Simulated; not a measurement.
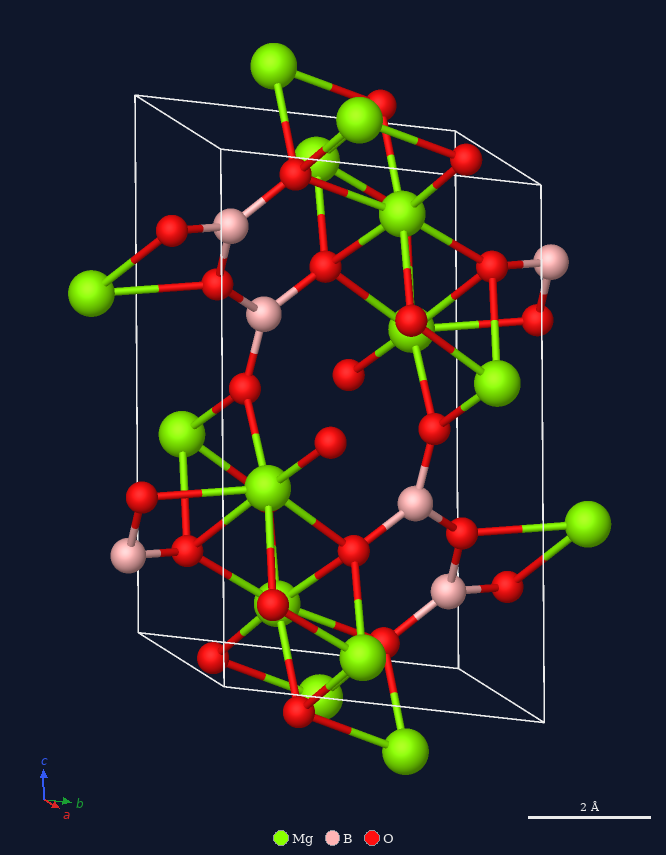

The figure gives a ball-and-stick picture of the atoms, viewed slightly off an axis. Thin lines show the conventional unit cell, with boundary atoms drawn in all their periodic places. The first bonded neighbours in the surrounding cells are also shown.

Mg2B2O5, space group P-1 (No. 2), a = 3.164 Å, b = 6.215 Å, c = 9.314 Å, α = 104.66°, β = 90.75°, γ = 91.84°. Starting structure: a structure as deposited in the Crystallography Open Database. Earlier steps of the study may have refined or changed the cell and positions. It was run through an electronic-structure code as a DFT input.

This one geometry was computed with an electronic-structure code (DFT, plane waves, PAW) at three levels of theory: r2SCAN, PBE and LDA.

Which level gives the highest pressure at this volume, and what does that say about its equilibrium volume?

Highest: PBE (0.0 GPa), which points to the largest equilibrium volume. Lowest, with the smallest volume: LDA (-8.8 GPa). Levels within 0.5 GPa of each other can't be told apart.

How does the band gap change with the level of theory?

LDA: a gap of 4.90 eV, indirect; PBE: a gap of 5.10 eV, indirect; r2SCAN: a gap of 5.79 eV, indirect.

Collect the results in a table.

| level | cutoff (eV) | k-mesh of the run's cell | gap (eV) | pressure (GPa) |
| --- | --- | --- | --- | --- |
| r2SCAN | 500 | 8×4×4 | 5.79 | -4.9 |
| PBE | 420 | 8×4×4 | 5.10 | 0.0 |
| LDA | 420 | 8×4×4 | 4.90 | -8.8 |

Gaps are taken on the k-mesh or band path of each run.

Wall times with 18 atoms in the input: LDA single point, 90 s; PBE single point, 90 s; r2SCAN single point, 2.5 min. They ran on 4 threads of Arm Neoverse V1. Launch command: `dft run input.yaml --threads 4 --pin off --max-ram 9216MiB --backend cpu --events-out ev --progress --plain --runs-dir out`. Each time covers all that its run computed. The hosts were shared, so the times are rough. The program was a development build.
